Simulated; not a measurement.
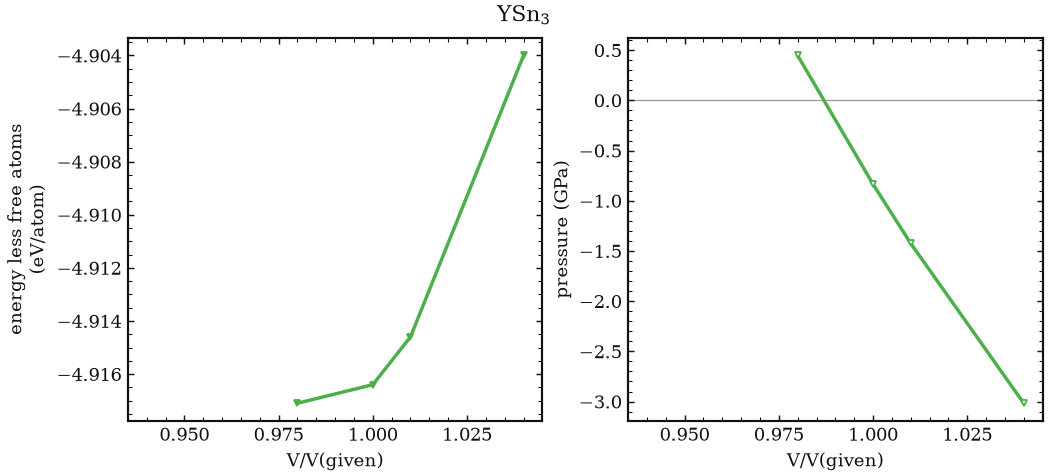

The figure shows the energy less free atoms and pressure against V/V(given) for YSn₃, space group Pm-3m (No. 221).

Cell as given: a = 4.666 Å, b = 4.666 Å, c = 4.666 Å, α = 90.00°, β = 90.00°, γ = 90.00°; 4 atoms.

Computed with an electronic-structure code: periodic Kohn-Sham DFT of a crystal at fixed atoms, scaled to the stated factor times the given cell; pressure positive in compression, energy less spherical unpolarised free atoms. Level: PBEsol.

- method: all-electron LAPW
- relativity: scalar
- k mesh: 8×8×8
- occupations: Fermi–Dirac
- smearing width: 0.05 eV
- basis error target: 1 (meV/atom)
- nucleus: Gaussian

V(given) is 25.40 Å³/atom.

The point at V/V(given) 0.94 is left out of the plot. What does the calculation give there?

```csv
V/V(given),energy less free atoms (eV/atom),pressure (GPa)
0.94,-4.9050,3.493
```

Run times: 5 timed runs behind this (inputs of 4 atoms) took 21 to 30 s of wall time each (median 22 s), on one thread of Intel Xeon 6975P-C (Granite Rapids). The hosts were shared, and the program was a development build.
